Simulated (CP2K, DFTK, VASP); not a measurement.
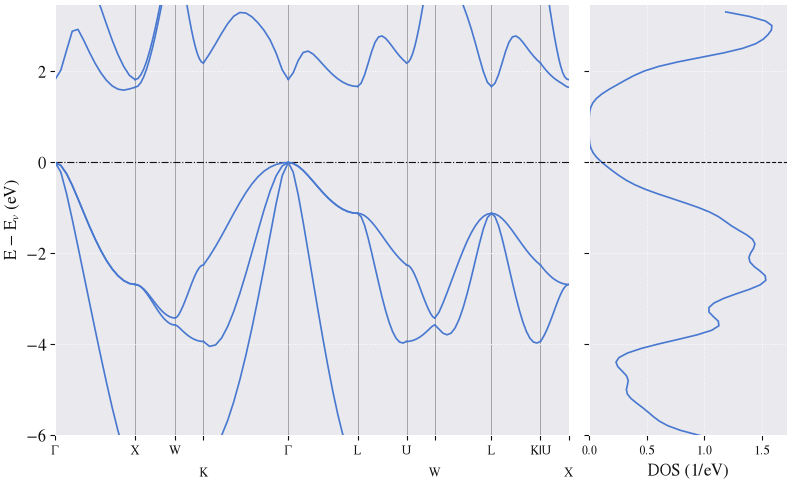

Band structure and density of states. Energies are counted from the top of the valence band. The DOS curve is built from the levels of the k mesh with Gaussians 0.55 eV wide, which also blur the band edges; ripples of that width can come from the mesh.

### Which of these calculations gave it?
A. fluorite-type AuAl2, space group Fm-3m (No. 225), 3 atoms in the primitive cell (cubic a = 6.000 Å); PBE
B. rocksalt AgI, space group Fm-3m (No. 225), 2 atoms in the primitive cell (cubic a = 6.169 Å); LDA
C. zincblende GaP, space group F-43m, 2 atoms in the primitive cell (cubic a = 5.451 Å); PBE

C. A semiconductor. The gap along this path is 1.59 eV and indirect, from the valence-band top at Γ to the conduction-band bottom between Γ and X; the smallest direct gap is 1.83 eV, at Γ. At X the lowest conduction band lies only 0.06 eV higher. Three bands meet at the valence-band top at Γ: it is triply degenerate (spin aside). The direct gaps are 2.79 eV at L, 4.33 eV at X and 4.44 eV at U. A face-centred cubic lattice: the path Γ–X–W–K–Γ–L–U–W–L–K|U–X runs through the special points of its Brillouin zone.

Method: PBE, VASP PAW PBE potentials, release 64 (Ga_d, P), no spin polarisation, no spin-orbit coupling, 10×10×10 k mesh, 520 eV cutoff, Gaussian smearing of 0.02 eV (VASP 6.6.1).

Measured GaP has its conduction bottom near X; the order of its valleys hangs on the functional and the volume. LDA, GGA and most meta-GGA functionals understate gaps. The cell was derived from a database entry in an earlier step, so it needn't be the measured one.

Wall times: LDA band structure in CP2K (2 atoms), 30 s on one thread of Intel Xeon 6975P-C (Granite Rapids). Each time covers all that its run computed. The hosts were shared with other jobs.
